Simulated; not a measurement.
Take the following structure.

```yaml
crystal:
  lattice:
    - [4.63519, 0.00000, 0.00000]
    - [0.00000, 4.63519, 0.00000]
    - [0.00000, 0.00000, 28.11031]
  atoms:
    - { symbol: Sb, position: [0.00000, 0.50000, 0.26590] }
    - { symbol: In, position: [0.50000, 0.50000, 0.32383] }
    - { symbol: Sb, position: [0.50000, 0.00000, 0.38365] }
    - { symbol: In, position: [0.00000, 0.00000, 0.44133] }
    - { symbol: Sb, position: [0.00000, 0.50000, 0.50000] }
    - { symbol: In, position: [0.50000, 0.50000, 0.55867] }
    - { symbol: Sb, position: [0.50000, 0.00000, 0.61635] }
    - { symbol: In, position: [0.00000, 0.00000, 0.67617] }
    - { symbol: Sb, position: [0.00000, 0.50000, 0.73410] }
```

> What crystal do these data define?

Its composition is In4Sb5. In the cell are 4 In, 5 Sb, which makes 1 formula unit. Each In atom has four Sb in a tetrahedral arrangement at 2.83 to 2.86 Å around it. Sb takes three kinds of site: two a cell with two In in a bent arrangement at 2.83 Å; two a cell with four In in a tetrahedral arrangement at 2.83 to 2.86 Å; one a cell with four In in a tetrahedral arrangement at 2.84 Å. The contacts within bonding distance build In4Sb5 layers parallel to (001).

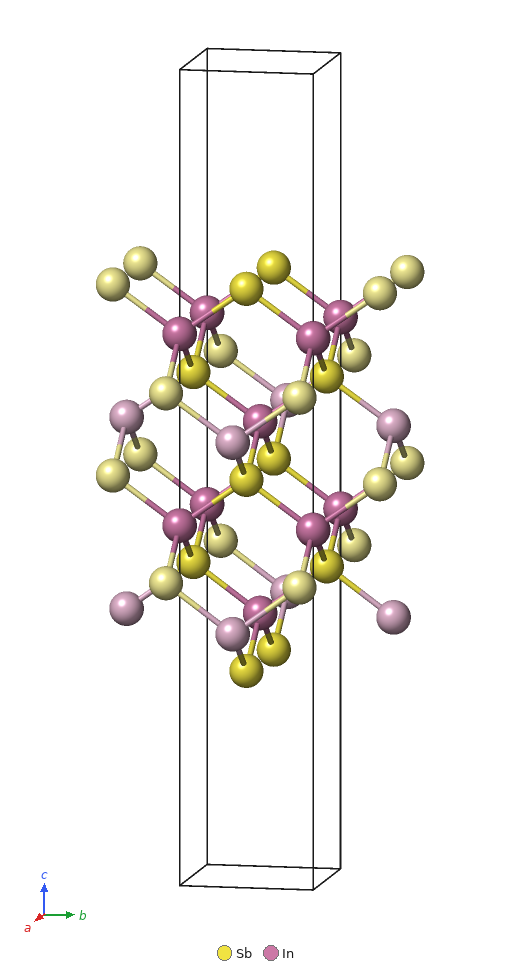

A ball-and-stick rendering, viewed slightly off an axis. One simulation cell is framed, with atoms on its boundary repeated. Atoms just outside the outline that bond to atoms inside are added, in fainter colours. Colours: indium pink, antimony yellow.

It goes back to a structure based on an entry of the Crystallography Open Database, from which, or from its relaxed cell, a slab was cut. The atoms were relaxed in a fixed cell with DFT r2SCAN, scalar-relativistic, plane waves, PAW.

The r2SCAN relaxation behind this (9 atoms in its input) took 9.2 min on 2 threads of Intel Xeon Platinum 8259CL (Skylake/Cascade Lake), with a peak memory of 2.8 GiB. The command was `dft run input.yaml --threads 2 --pin off --max-ram 5120MiB --backend cpu --events-out ev --progress --plain --runs-dir out`. The host was shared, so the time is rough. The program was a development build.
